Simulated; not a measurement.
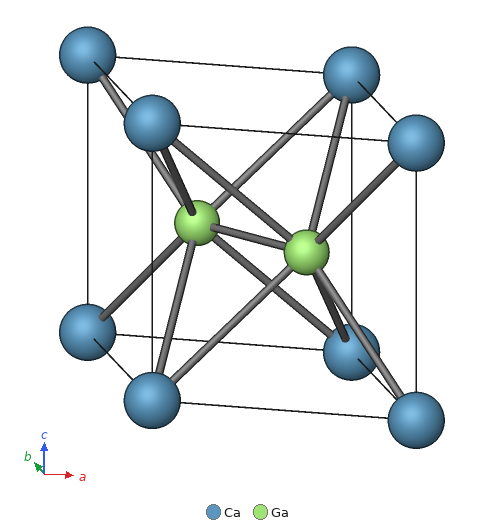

Crystal structure, ball-and-stick style, seen slightly off an axis. Atoms at the boundary of the conventional unit cell (the box) are drawn once for each face, edge or corner they touch.

The lattice constants are a = 4.24 Å, b = 4.24 Å, c = 4.42 Å, α = 90.00°, β = 90.00°, γ = 120.00°.

A stick is drawn for Ca–Ga up to 3.64 Å, Ga–Ga up to 2.74 Å (cut-off distances).

The composition is CaGa2.

Name the space group.

P6/mmm (No. 191), with Ca on 1a and Ga on 2d.

What is the name of this structure type?

AlB₂ type.

Describe the connectivity.

The bonds build a three-dimensional framework.

Provenance: a structure listed in the Materials Project. Earlier steps of the study may have refined or changed the cell and positions. A calculation with the program used it as input.

Time and hardware: the PBE single point behind this (3 atoms in its input) took 2.1 s of wall time on one thread of Arm Neoverse V1, with a peak memory of 0.32 GiB. The host was shared with other jobs. The program was a development build.
